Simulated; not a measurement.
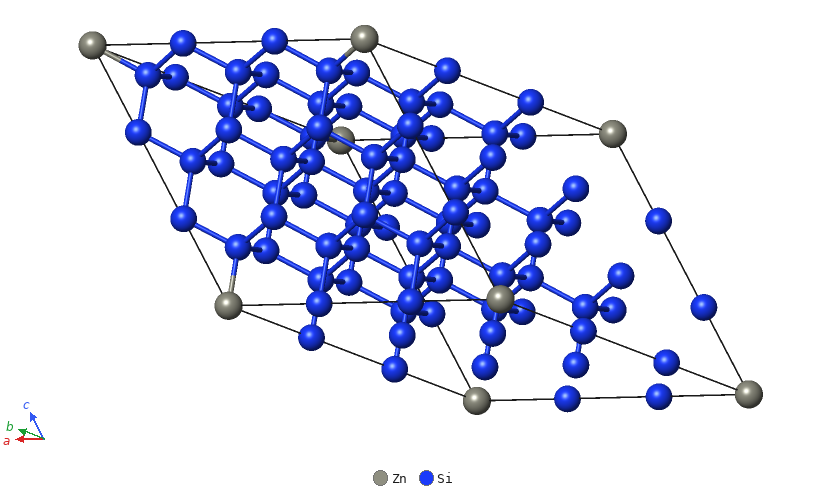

Figure: ball-and-stick view from a general direction. The simulation cell is outlined; an atom on or near a face, edge or corner is repeated at each equivalent position.

Formula: ZnSi53. Space group: P1, with no symmetry beyond the lattice. The cell has 54 atoms, namely 1 Zn, 53 Si. The neighbours of Zn are four Si in a tetrahedral arrangement. The bonds build a three-dimensional framework.

Origin of the cell: a structure listed in the Materials Project, repeated into a supercell with a point defect put in. The atoms were relaxed in a fixed cell with DFT PBE, scalar-relativistic, plane waves, PAW.

Timing: the PBE relaxation behind this (54 atoms in its input) took 62 s of wall time on 8 threads of AMD EPYC 9R45 (Zen 5), with a peak memory of 7.6 GiB. The host was shared with other jobs. The program was a development build.
